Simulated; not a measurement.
**Nudged elastic band, with input and output: C$_{3}$H$_{16}$ (charge +4) (part 5 of 5)**

Continued. System: C$_{3}$H$_{16}$ (defect cell, 19 atoms in the cell, total charge +4). Method: DFT PBE+D3(BJ), scalar-relativistic, plane waves, PAW, no spin polarisation; cutoff 420 eV, 4×4×4 k-mesh, Gaussian smearing of 0.05 eV. The structure derives from a Materials Project entry. The run did not end well. It belongs to a series of runs on one base structure; here: band between the two ends.

Geometry of the input (Å; fractional positions):
```
0.0000  -4.6232  4.6232
4.6232  -4.6232  0.0000
4.6232  0.0000  4.6232
H  0.4607  0.1798  0.1798
H  0.7150  0.4283  0.4283
H  0.9638  0.6787  0.6787
H  0.1395  0.9535  0.9535
H  0.1798  0.4607  0.1798
H  0.4283  0.7150  0.4283
H  0.6787  0.9638  0.6787
H  0.9535  0.1395  0.9535
H  0.1798  0.1798  0.1798
H  0.4283  0.4283  0.4283
H  0.6787  0.6787  0.6787
H  0.9535  0.9535  0.9535
H  0.9535  0.9535  0.1395
H  0.1798  0.1798  0.4607
H  0.4283  0.4283  0.7150
H  0.6787  0.6787  0.9638
C  0.2500  0.2500  0.2500
C  0.5000  0.5000  0.5000
C  0.7500  0.7500  0.7500
```

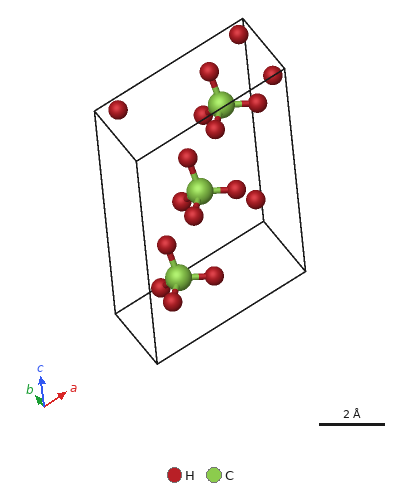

*The structure as given in the input (ball-and-stick view of the cell of the calculation, seen slightly off an axis).*

Output, continued:
```
  k-point 35: bands = ["-17.8547", "-16.6128", "-14.6916", "-13.8256", "-10.0886", "-9.8589", "-8.9818", "-8.4229", "-8.2590", "-7.7616", "-7.4457", "-7.3192", "-0.7090", "0.8473", "1.2594", "2.2634", "2.5108", "3.3789", "3.7849", "4.4390", "4.7452", "5.0287", "5.5640", "5.5967", "6.2308", "6.9771", "7.1727", "7.5177", "8.3777", "8.5713", "8.9161"]
End of that report.
this run last wrote the band of iteration 60 to [file]
Error: NEB band did not converge after 60 iterations: max|band force component| = 3.51e2 eV/Å (threshold 5.0e-2); raise `neb.max_iterations` in a new run, which can start from the last band evaluated (`neb.initial_path`, with `crystal.atoms` and `neb.final_atoms` set to its first and last images), add images, or start from endpoints closer to local minima. Where this run's directory can be resumed (`checkpoint.write`), a resume goes on for up to `neb.max_iterations` more; to start a new run from the last band, take its images' positions from the `neb_iteration` event of iteration 60 (`data.images[].positions_ang`), in the event stream of the run that computed that iteration (not this run's, if it was resumed behind it). With `checkpoint.write`, `steps/00-neb/state/checkpoint.json` in the run directory holds the last saved band, under `neb.evaluated.images[].positions_ang` (a band under a hybrid functional on support functions is neither saved nor resumed: `neb.initial_path` says where its path is): check the last entry of `neb.iterations` there, which is earlier than 60 if that iteration was not saved or its write failed. If the band's step has no `state` directory and holds `state.next`, a write was cut short, and the file is under `state.next` instead (behind a loss of power it can be under `state.prev`)
this run wrote the band of iteration 60 to [file] as well, whether or not its events were kept: a new run's `neb.initial_path` can list its `images[].positions_ang`
a run's events are kept only if it was started with --events-out <file>, and are in that file
```

The last band as extended XYZ (Å, eV, eV/Å):
```
19
Lattice="0.0000 -4.6232 4.6232 4.6232 -4.6232 0.0000 4.6232 0.0000 4.6232" Properties=species:S:1:pos:R:3:forces:R:3 image=0 energy=-985.42340
H     1.6621   -2.9611    2.9611    0.0007   0.0007  -0.0007
H     3.9606   -5.2857    5.2857   -0.0019  -0.0020   0.0019
H     6.2758   -7.5937    7.5937   -0.0022  -0.0023   0.0022
H     8.8163   -5.0532    5.0532   -0.0082  -0.0082   0.0082
H     2.9611   -2.9611    1.6621   -0.0007   0.0007   0.0006
H     5.2857   -5.2857    3.9606    0.0022  -0.0022  -0.0022
H     7.5937   -7.5937    6.2758    0.0025  -0.0024  -0.0024
H     5.0532   -5.0532    8.8163    0.0082  -0.0082  -0.0082
H     1.6621   -1.6621    1.6621    0.0006  -0.0006   0.0006
H     3.9606   -3.9606    3.9606   -0.0020   0.0020  -0.0021
H     6.2758   -6.2758    6.2758   -0.0022   0.0022  -0.0023
H     8.8163   -8.8163    8.8163   -0.0082   0.0082  -0.0082
H     5.0532   -8.8163    5.0532    0.0082   0.0082   0.0082
H     2.9611   -1.6621    2.9611   -0.0007  -0.0006  -0.0007
H     5.2857   -3.9606    5.2857    0.0020   0.0019   0.0019
H     7.5937   -6.2758    7.5937    0.0023   0.0022   0.0022
C     2.3116   -2.3116    2.3116    0.0001  -0.0003   0.0003
C     4.6232   -4.6232    4.6232   -0.0003   0.0003   0.0005
C     6.9347   -6.9347    6.9347   -0.0004   0.0004   0.0002
19
Lattice="0.0000 -4.6232 4.6232 4.6232 -4.6232 0.0000 4.6232 0.0000 4.6232" Properties=species:S:1:pos:R:3:forces:R:3 image=1 energy=-996.08014
H     3.1399   -3.0673    2.3538   -0.1531  -0.1466  -0.2837
H     3.1631   -5.8048    6.4559   -0.1098  -0.5792   0.6135
H     6.2126   -7.5591    7.0404    0.1383   0.1182  -0.1432
H     8.8827   -4.7329    4.3549    0.0926   0.0433   0.0850
H     2.1248   -2.5557    2.1417   -0.2273  -0.2171  -0.1667
H     4.9506   -5.7249    4.4221   -0.0165   0.0544  -0.1299
H     7.7037   -7.1993    5.8221    0.1635   0.0081  -0.0275
H     3.6327   -4.5694    8.3345    0.1751   0.0931   0.1182
H     2.4333   -1.7137    3.5696   -0.0163  -0.0160  -0.3030
H     3.5044   -4.6852    3.7967    0.0914  -0.0413   0.0395
H     6.2963   -5.9412    5.9666    0.0176   0.0217   0.0794
H     9.0300   -8.7097    8.3494    0.0084  -0.0297   0.0410
H     5.9986   -7.7302    5.6591    0.2433   0.2070   0.1127
H     3.9605   -2.3469    3.0552   -0.3341   0.2438  -0.3404
H     4.7662   -3.9223    5.0352    0.1195   0.0177  -0.1416
H     6.9259   -6.8662    7.2843   -0.0316   0.0785  -0.0415
C     2.9706   -1.9516    2.6294    0.3852   0.7097   0.0074
C     4.4211   -4.7622    4.4062   -0.3386  -0.2519   0.1606
C     6.6802   -6.9546    6.1200   -0.2073  -0.3135   0.3203
19
Lattice="0.0000 -4.6232 4.6232 4.6232 -4.6232 0.0000 4.6232 0.0000 4.6232" Properties=species:S:1:pos:R:3:forces:R:3 image=2 energy=-925.51461
H     3.4515   -3.3156    3.2278   -1.1690   0.7257   0.6256
H     3.5296   -4.6809    4.9483   -0.0161  -0.0088   0.2039
H     5.8244   -7.5981    6.5907    0.2679   0.5534  -0.5430
H     8.2082   -4.6272    3.8335    0.8816   0.7551   0.3863
H     2.6877   -2.9486    2.5911   -0.5717   1.5643   2.3570
H     5.2575   -5.3026    4.3161   -0.3555   1.1368   0.2118
H     7.4919   -7.5421    6.0716   -0.1316   0.0939   0.1486
H     2.8558   -5.2278    7.6166   -2.1469  -2.8488   1.1555
H     2.8677   -1.8475    4.0959  347.0932 119.2601 154.7309
H     4.2890   -4.2531    3.2631    0.2936  -0.2181   0.4076
H     6.1266   -5.9747    5.8377   -0.1767   0.0350   0.0518
H     8.8072   -8.4902    8.2584   -0.1662   0.0612  -0.1474
H     4.3771   -8.8874    4.3931   -0.2444  -0.3124   0.1579
H     4.8539   -2.7087    4.7393    0.1365  -1.5555  -0.1950
H     4.9916   -3.6010    4.9267    1.4064   1.1241   1.2464
H     7.2392   -6.2018    7.0927    0.0479   0.1528  -0.5824
C     2.5538   -1.9584    3.9574  -343.9890 -118.9603 -157.0587
C     4.4546   -4.4913    4.3877   -1.0701  -0.6580  -2.0667
C     6.6411   -6.8512    6.3606   -0.0899  -0.9006  -1.0902
19
Lattice="0.0000 -4.6232 4.6232 4.6232 -4.6232 0.0000 4.6232 0.0000 4.6232" Properties=species:S:1:pos:R:3:forces:R:3 image=3 energy=-995.87608
H     2.8922   -3.2452    2.9932   -0.0038  -0.0088   0.0096
H     5.2817   -4.9648    6.6462    0.0728   0.1610  -0.6071
H     6.1031   -7.4907    7.2729   -0.0798  -0.4281  -0.4881
H     8.0592   -3.5143    3.5733   -0.0586  -0.0376  -0.0040
H     3.0743   -2.3829    3.2390    0.0139  -0.0100   0.0173
H     6.3318   -4.8887    5.3725    0.0348  -0.0699   0.0437
H     7.1470   -8.2287    5.6896   -0.1599  -0.0873  -0.0580
H     3.5355   -2.8066    7.8740    0.1030   0.1272   0.0699
H     0.8661   -0.7424    2.7060   -0.0468  -0.0758  -0.0303
H     4.4759   -5.0620    4.9814    0.0314  -0.0080   0.0082
H     5.6722   -7.4570    5.5670   -0.0837   0.0820  -0.1212
H     9.5592   -8.6169    6.4519   -0.2174   0.4043   0.7290
H     5.1804   -9.9200    5.4445    0.1643  -0.0713  -0.0391
H     3.1598   -2.6384    2.3666   -0.0583  -0.0007  -0.0479
H     5.3875   -3.4668    5.2695   -0.0301   0.2499  -0.1681
H     7.0697   -7.8666    7.2432    0.3406   0.0557   0.4280
C     0.9595   -0.2181    1.7412   -0.1348   0.2760   0.0394
C     5.2880   -4.5505    5.5135    0.2497  -0.7481  -0.0052
C     6.1762   -8.1588    6.2739   -0.1373   0.1896   0.2238
19
Lattice="0.0000 -4.6232 4.6232 4.6232 -4.6232 0.0000 4.6232 0.0000 4.6232" Properties=species:S:1:pos:R:3:forces:R:3 image=4 energy=-995.29779
H     2.8073   -3.1505    2.8060   -0.0148  -0.1984   0.1728
H     6.0766   -3.9874    4.8014   -0.0936  -0.1960  -0.0237
H     7.1179   -8.2026    6.2114   -0.0405  -0.1304  -0.3352
H     8.4564   -6.2640    4.8517   -0.2159  -0.6711  -0.7637
H     2.6713   -2.4356    2.2689   -0.0686   0.2140   0.0444
H     5.0852   -3.0662    3.5497    0.0028   0.2531  -0.0341
H     7.8207   -8.0488    7.4103    0.4866  -0.5568   0.1561
H     4.2252   -3.9105    9.5547    0.0279  -0.2206  -0.3140
H     0.3845   -1.4978    1.4944   -0.0346  -0.0031   0.6480
H     4.2807   -4.4052    4.6344    0.1513  -0.1395  -0.2308
H     6.7957   -6.6514    6.5872   -0.3504   0.4691  -0.1943
H     8.3322   -9.1017    9.0192    0.5344   0.2833   0.4583
H     4.6050   -9.2901    4.5334   -0.0459   0.2920   0.0212
H     2.0053   -2.7099    2.8402    0.2258   0.0855   0.0259
H     5.1379   -3.0557    5.5884   -0.3392   0.2468  -0.1759
H     7.7353   -7.0027    7.6911    0.1088   0.5569   0.0705
C    -0.3668   -2.1803    1.0623   -0.5940  -0.7458   1.0602
C     5.0735   -3.6634    4.4605   -0.6049  -0.1814   0.5464
C     7.6863   -7.3065    6.5653    0.8650   0.6426  -1.1321
19
Lattice="0.0000 -4.6232 4.6232 4.6232 -4.6232 0.0000 4.6232 0.0000 4.6232" Properties=species:S:1:pos:R:3:forces:R:3 image=5 energy=-985.62042
H     1.6451   -3.2232    3.2756    0.7425  -0.0583  -0.0177
H     6.3019   -3.8105    5.2331    0.5427   1.1282   0.7850
H     5.7698   -8.8111    7.6864   -0.5188  -0.4194  -3.9294
H     8.8704   -2.3081    6.3571   -1.4143  -1.5956  -0.9134
H     2.9539   -2.9086    2.1848    0.7621   0.3137  -0.2003
H     5.2024   -4.2087    4.0633   -2.0489   2.1506   0.6727
H     6.8460   -8.2058    6.0295    0.5539  -0.7805   1.3359
H     4.0561   -2.9920   10.3453   -0.4228   1.3330   1.9980
H     1.8164   -0.3633   -0.3634    0.8160  -0.8232  -0.3467
H     5.0329   -3.0593    5.2996   -0.5296   0.3105   0.9434
H     6.6481   -7.7074    7.8009    1.0409   1.5193  -1.4808
H     6.8335   -9.6606    7.4288   -0.3530  -0.6200  -0.5629
H     4.5574  -10.0863    4.3386    0.4269  -0.5992  -0.3670
H     1.6340   -2.7381    2.6514    0.5401   0.3851  -0.7216
H     6.6444   -3.8456    4.2850    0.4360   0.7584   2.3185
H     7.4327   -8.8532    7.9615    2.8341   0.1977  -1.4378
C     1.0102   -1.1213   -0.4638   -1.0350  -2.8642   1.1378
C     5.6704   -3.1816    4.4111   -2.7693   0.5637   3.6510
C     6.7159   -8.5566    7.1165    0.3964  -0.8999  -2.8644
19
Lattice="0.0000 -4.6232 4.6232 4.6232 -4.6232 0.0000 4.6232 0.0000 4.6232" Properties=species:S:1:pos:R:3:forces:R:3 image=6 energy=-996.41712
H     2.0283   -2.1185    3.1601    0.1289  -0.2963  -0.0046
H     6.1758   -5.0001    4.5342    0.1806   0.2042   0.2799
H     7.5866   -7.9188    7.9341    0.4925  -0.3585   0.7678
H     9.1629   -5.5477    5.2219   -0.4527   0.3920   0.1280
H     1.2084   -2.5112    3.0549    0.3567  -0.2008  -0.0124
H     5.6650   -4.8860    2.9496   -0.0585  -0.1743  -0.3218
H     7.3383   -7.4954    7.1552   -0.8075  -0.3859  -0.3508
H     5.3000   -4.7099    8.2586   -0.5667   0.4639   0.7376
H     0.6486    0.9551    0.6791    0.3225  -0.4355   0.0494
H     4.7405   -4.5833    3.2448   -0.0281   0.5246   0.3615
H     5.9353   -7.2327    7.0841   -0.0774   0.2363   0.1622
H    10.0812  -10.1696    9.6933    0.3751   0.8378  -0.0437
H     3.7929   -9.0638    4.7160   -0.0482  -0.1034  -0.2204
H     1.9095   -2.7593    2.5147    0.0927  -0.1050  -0.0165
H     4.7876   -3.9820    4.5340    0.0941   0.0088  -0.1292
H     6.5633   -6.6483    8.6228   -0.0214  -0.8086   0.2280
C     0.2814    0.1234    0.0580    0.2036  -1.1144  -0.7244
C     5.7054   -4.2226    3.9056    0.0935   0.3626  -0.0856
C     6.4416   -7.5821    8.0316   -0.2796   0.9528  -0.8050
19
Lattice="0.0000 -4.6232 4.6232 4.6232 -4.6232 0.0000 4.6232 0.0000 4.6232" Properties=species:S:1:pos:R:3:forces:R:3 image=7 energy=-996.28959
H     2.1759   -2.0262    2.0555    0.0126   0.0071  -0.0079
H     5.7617   -5.4748    7.0553   -0.0507   0.0018   0.0292
H     4.9144   -7.6151    6.7737   -0.0133  -0.0013  -0.0267
H     9.6221   -4.6774    4.6351    0.0251  -0.0686  -0.0052
H     2.2627   -1.6400    1.2348    0.0026   0.0047  -0.0042
H     5.7145   -5.4696    5.5964   -0.0586   0.0088  -0.0394
H     6.5926   -8.4839    6.6097   -0.0463   0.0206  -0.0121
H     4.4333   -2.9973    8.2384    0.0009   0.0239  -0.0044
H     0.6813    1.0714   -0.6121    0.0669   0.0371  -0.0225
H     6.6963   -5.5413    5.2152    0.0654  -0.0491   0.0136
H     6.8970   -6.9226    6.2367   -0.0183  -0.3233   0.0191
H     8.4882   -9.2454    7.8656    0.0105   0.0239   0.0161
H     3.5768   -8.3356    4.8985   -0.0025  -0.0090  -0.0465
H     1.4658   -2.0172    1.4795    0.0060   0.0038  -0.0096
H     7.4490   -5.2565    6.7194   -0.0144  -0.0280  -0.0160
H     6.2023   -7.4513    8.1279   -0.0131   0.0100  -0.0036
C    -0.3797    0.5788   -0.5302   -0.0984   0.0261   0.0274
C     6.5595   -5.8248    6.3614    0.0363   0.2710   0.0797
C     5.9499   -7.7347    7.1026    0.0895   0.0405   0.0128
19
Lattice="0.0000 -4.6232 4.6232 4.6232 -4.6232 0.0000 4.6232 0.0000 4.6232" Properties=species:S:1:pos:R:3:forces:R:3 image=8 energy=-985.42340
H     1.8815   -2.7416    2.7416   -0.0080  -0.0080   0.0080
H     3.9737   -5.2726    5.2726   -0.0001  -0.0001   0.0001
H     6.2721   -7.5973    7.5973   -0.0010  -0.0009   0.0010
H     8.5873   -5.2821    5.2821   -0.0017  -0.0017   0.0017
H     2.7416   -2.7416    1.8815    0.0080  -0.0080  -0.0080
H     5.2726   -5.2726    3.9737    0.0002  -0.0002  -0.0002
H     7.5973   -7.5973    6.2721    0.0011  -0.0010  -0.0012
H     5.2821   -5.2821    8.5873    0.0018  -0.0018  -0.0018
H     1.8815   -1.8815    1.8815   -0.0080   0.0080  -0.0080
H     3.9737   -3.9737    3.9737   -0.0001   0.0001  -0.0001
H     6.2721   -6.2721    6.2721   -0.0010   0.0009  -0.0011
H     8.5873   -8.5873    8.5873   -0.0017   0.0017  -0.0018
H     5.2821   -8.5873    5.2821    0.0018   0.0017   0.0018
H     2.7416   -1.8815    2.7416    0.0080   0.0080   0.0080
H     5.2726   -3.9737    5.2726    0.0002   0.0001   0.0001
H     7.5973   -6.2721    7.5973    0.0011   0.0009   0.0011
C     0.0000    0.0000    0.0000   -0.0002   0.0000   0.0001
C     4.6232   -4.6232    4.6232   -0.0002   0.0001   0.0001
C     6.9347   -6.9347    6.9347   -0.0002   0.0000   0.0002
```

What the run reported:

```tsv
quantity	value
outcome	not converged
highest image above the start (band not converged)	59.909 eV
highest image above the end	59.909 eV
hardware	4 threads of Arm Neoverse V1, 24 GiB of memory available, shared host
wall time	36 min (CPU time 1.8 h)
peak memory	1.6 GiB
```

The run did not converge: “NEB band did not converge after 60 iterations: max|band force component| = 3.51e2 eV/Å (threshold 5.0e-2); raise `neb.max_iterations` in a new run, which can start from the last band evaluated (`neb.initial_path`, with `crystal.atoms` and `neb.final_atoms` set to its first and last images), add images, or start from endpoints closer to local minima …” Its last values aren't those of a finished run.
